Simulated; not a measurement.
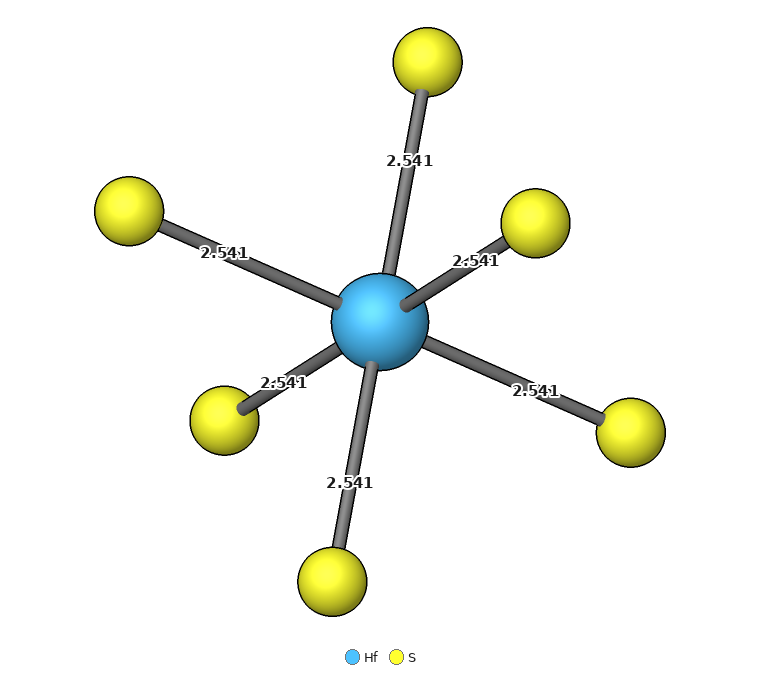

The surroundings of site Hf1 (at 0.000, 0.000, 0.000) in HfS$_{2}$ (P-3m1, No. 164), with bond lengths in Å.

Source of the atomic positions: the end point of a relaxation with the program, DFT PBE+D3(BJ), scalar-relativistic, plane waves, PAW.

```yaml
crystal:
  lattice:
    - [3.60586, 0.00000, 0.00000]
    - [-1.80293, 3.12277, 0.00000]
    - [0.00000, 0.00000, 5.77039]
  atoms:
    - { symbol: Hf, position: [0.00000, 0.00000, 0.00000] }
    - { symbol: S, position: [0.66667, 0.33333, 0.74761] }
    - { symbol: S, position: [0.33333, 0.66667, 0.25239] }
```

Bond valence s = exp((R0 − d)/b), R0 fitted to published crystal structures with b = 0.37 Å; R0 in Å: Hf4+–S 2.397.

**Calculate the bond-valence sum of Hf1 from the bonds drawn.**

6 × 0.678 = 4.07 v.u., against a formal valence of 4: a close match.

**And over the whole structure?**

```
site              x, y, z  formal valence  bond-valence sum  difference
 Hf1  0.000, 0.000, 0.000              +4              4.10        0.10
  S1  0.667, 0.333, 0.748              −2              2.05        0.05
```

These sums include all anions within 5 Å. The global instability index (root mean square of the differences over all atoms) is 0.07 v.u.: little strain. Cells relaxed with PBE tend to have slightly long bonds, which would lower such sums; a cell held at other lengths needn't follow.

Cost: a run of the PBE+D3(BJ) cell relaxation behind this (3 atoms in its input) needed 49 s of wall time on one thread of Arm Neoverse V2. Launch command: `dft run input.yaml --threads 1 --pin off --max-ram 2560MiB --backend cpu --events-out ev --progress --plain --runs-dir out`. The host was shared with other jobs. The program was a development build.
